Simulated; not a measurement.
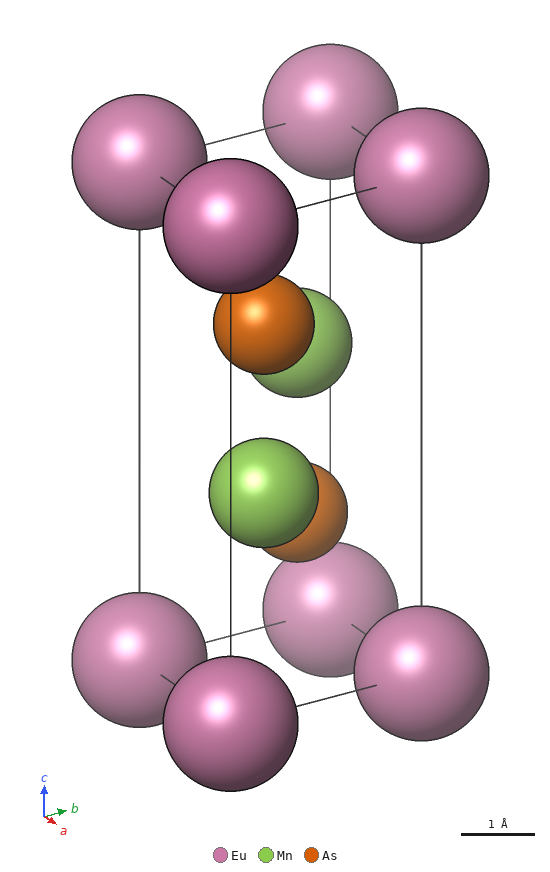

Spheres-only representation of a periodic structure, projected slightly off an axis. The parallelepiped is the conventional unit cell.

Cell dimensions are a = 3.986 Å, b = 3.986 Å, c = 7.090 Å, α = 90.00°, β = 90.00°, γ = 120.00°.

Question: Find the formula by counting the atoms in the cell.

Answer: EuMn₂As₂. The cell holds 1 Eu, 2 Mn, 2 As, counting shared atoms by their share.

Question: Which of the 230 space groups is it?

Answer: P-3m1 (No. 164), with Eu on 1a, Mn on 2d and As on 2d.

Question: Give the prototype.

Answer: CaAl₂Si₂ type.

Its origin is a structure as deposited in the Crystallography Open Database. The final geometry of a relaxation with DFT PBE, scalar-relativistic, plane waves, PAW is shown.

The PBE cell relaxation behind this (5 atoms in its input) needed 30 s on 8 threads of Arm Neoverse V1, with a peak memory of 0.93 GiB. The host was shared with other jobs. The program was a development build.
